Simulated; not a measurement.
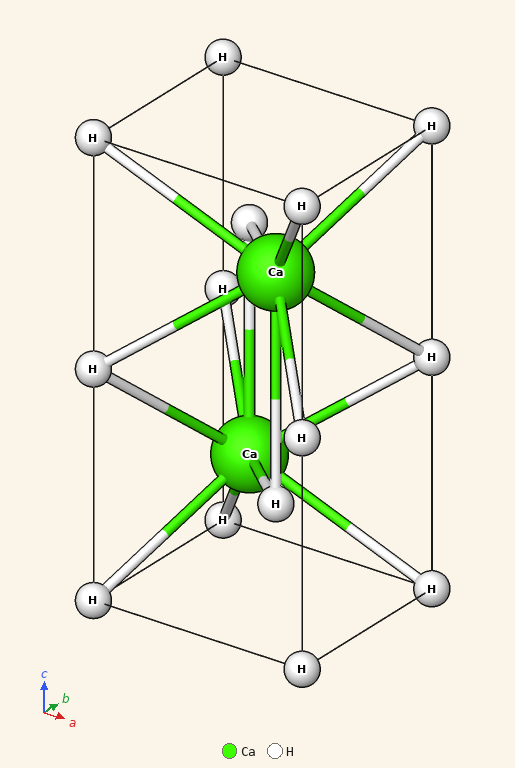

The structure above is drawn in ball-and-stick style and viewed slightly off an axis. The parallelepiped is the unit cell.

CaH₂, a = 3.809 Å, b = 3.812 Å, c = 5.343 Å, α = 90.00°, β = 90.00°, γ = 119.97°. Within 0.01 Å the space group is P6_3/mmc (No. 194), primitive hexagonal: Ni₂In type. Origin of the cell: a structure listed in the Materials Project. Earlier steps of the study may have refined or changed the cell and positions. It was the input of a calculation with the program.

This one geometry was computed with an electronic-structure code (DFT, plane waves, PAW) at three levels of theory: r2SCAN, PBE and LDA.

Which level gives the highest pressure at this volume, and what does that say about its equilibrium volume?

Answer. Highest: r2SCAN (-0.5 GPa) and PBE (0.0 GPa), which points to the largest equilibrium volume. Lowest, with the smallest volume: LDA (-4.2 GPa). Levels within 0.5 GPa of each other can't be told apart.

How does the band gap change with the level of theory?

Answer. LDA: a gap of 0.26 eV, indirect; PBE: a gap of 0.65 eV, indirect; r2SCAN: a gap of 1.12 eV, indirect.

Collect the results in a table.

Answer.
| level | cutoff (eV) | k-mesh of the run's cell | gap (eV) | pressure (GPa) |
| --- | --- | --- | --- | --- |
| r2SCAN | 500 | 8×8×6 | 1.12 | -0.5 |
| PBE | 420 | 8×8×6 | 0.65 | 0.0 |
| LDA | 420 | 8×8×6 | 0.26 | -4.2 |

Gaps are taken on the k-mesh, the band path or extra points of each run.

Wall-clock times with 6 atoms in the input: LDA single point, 36 s; PBE single point, 37 s; r2SCAN single point, 64 s. They ran on one thread (processor not recorded). Each time covers all that its run computed. The program was a development build.
